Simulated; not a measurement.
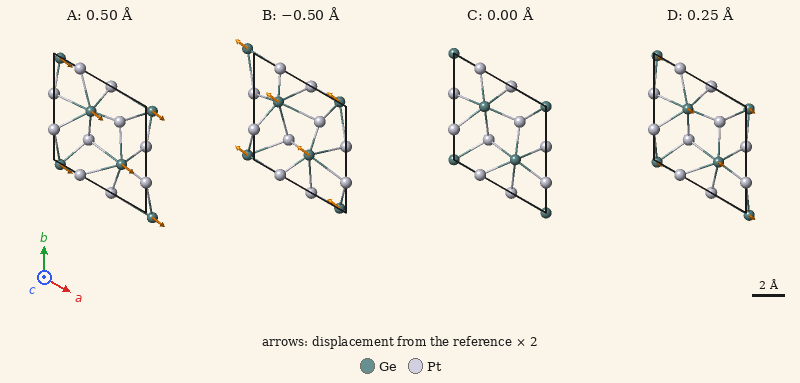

Crystalline GePt₂ (P-62m): the whole Ge sublattice is shifted rigidly, towards the nearest copy of atom 7 (Pt) at 2.434 Å, all else fixed. Style: ball-and-stick. Shown: the cell of the calculation, along the c axis. Orange arrows: displacements from the reference.

Theory: DFT PBEsol, scalar-relativistic, plane waves, PAW. (plane-wave cutoff 420 eV; k-point mesh 6 × 6 × 12; occupations gaussian; smearing width 0.15 eV; no spin polarisation). Energies (free energies at the smearing named) are counted from the relaxed crystal.

Rank the frames from lowest to highest energy.

Lowest first: C (the displacement 0.00 Å, 0.00 eV/cell), D (the displacement 0.25 Å, 1.23 eV/cell), B (the displacement −0.50 Å, 4.24 eV/cell), A (the displacement 0.50 Å, 6.45 eV/cell). Over the whole scan: of the computed points the lowest is at the displacement 0.00 Å, 0.00 eV/cell. At the ends of the scan the energy is 4.24 eV/cell (−0.50 Å) and 6.45 eV/cell (0.50 Å). A fit over the points gives a curvature at zero of about 36 eV/Å² per cell. The well is lopsided: at ±0.500 Å the energy is 1.5 times higher on the positive side. At the highest point the shortest interatomic distance is 1.93 Å, against 2.43 Å in the reference. The distortion takes the space group from P-62m to Pm.

Time and hardware: 9 of the runs behind this (PBEsol single point; inputs of 9 atoms) took 30 to 92 s of wall time each (median 61 s), on 2 threads of Intel Xeon at 2.7 GHz. Launch command: `dft run input.yaml --threads 2 --pin off --max-ram 5120MiB --backend cpu --events-out ev --progress --plain --runs-dir out`. The hosts were shared, and the program was a development build.
